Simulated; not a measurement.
Start from this file.

Space group P4/mmm (No. 123). a = 3.673 Å, b = 3.673 Å, c = 3.710 Å, α = 90.00°, β = 90.00°, γ = 90.00°
```json
{"atom": "Cu", "site": "2e", "symmetry": "mmm.", "x": "0.0000", "y": "0.5000", "z": "0.5000"}
{"atom": "Cu", "site": "1c", "symmetry": "4/mmm", "x": "0.5000", "y": "0.5000", "z": "0.0000"}
{"atom": "Pt", "site": "1a", "symmetry": "4/mmm", "x": "0.0000", "y": "0.0000", "z": "0.0000"}
```

**Before looking at a picture, describe the arrangement of atoms.**

Formula: Cu$_{3}$Pt. Strictly the space group is P4/mmm (No. 123, within 0.01 Å). It is a distorted form of a primitive cubic structure, space group Pm-3m (No. 221) within 0.25 Å: Cu₃Au (L1₂) type. The cell holds 4 atoms (3 Cu, 1 Pt), Z = 1. The Cu atoms are each bonded to eight Cu and four Pt in a cuboctahedral arrangement (2.60 to 2.61 Å to Cu, 2.60 to 2.61 Å to Pt). Pt bonds to twelve Cu in a cuboctahedral arrangement at 2.60 to 2.61 Å. The bonds build a three-dimensional framework.

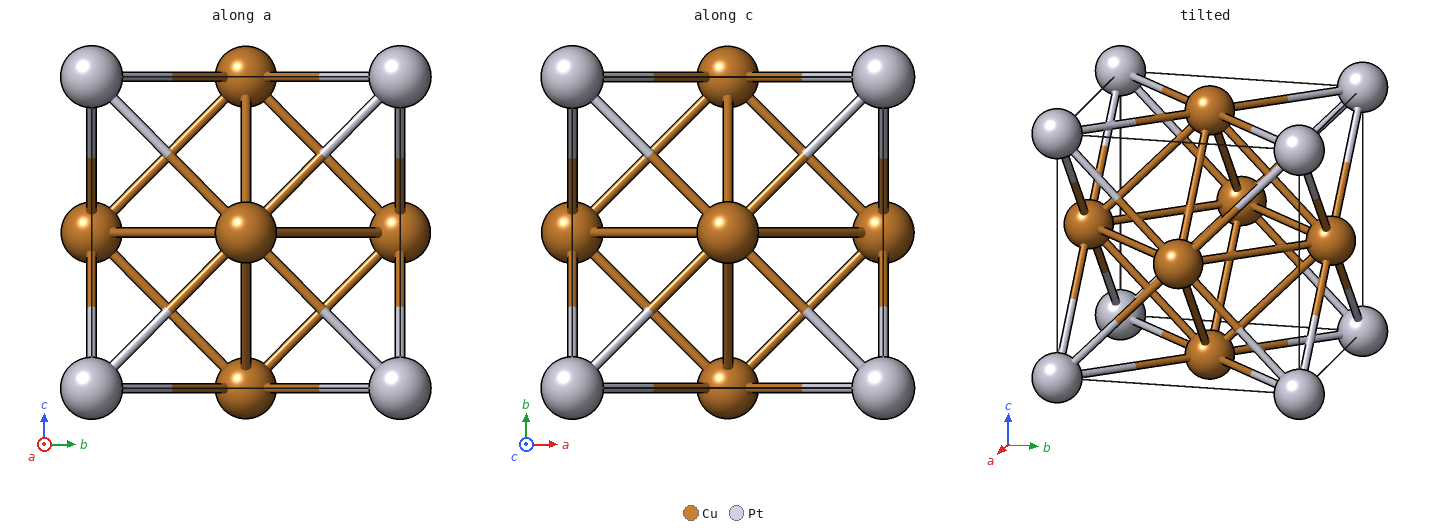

Shown here is a ball-and-stick view of the crystal, taken along the a axis, along the c axis and slightly off an axis. The parallelepiped is the unit cell.

It derives from a structure as deposited in the Crystallography Open Database. The cell was then strained or its atoms displaced on purpose. It went into a calculation with the program.

At this level of theory the run's own cell isn't at rest (stretched, at -9 GPa), so its distances can differ from those at equilibrium, the more so the softer the solid.

Cost: the run behind this (4 atoms in its input) needed 9.4 s of wall time on one thread of Arm Neoverse V2, with a peak memory of 0.46 GiB. Launch command: `dft run input.yaml --threads 1 --pin off --max-ram 4096MiB --backend cpu --events-out ev --progress --plain --runs-dir out`. The host was shared, and the program was a development build.
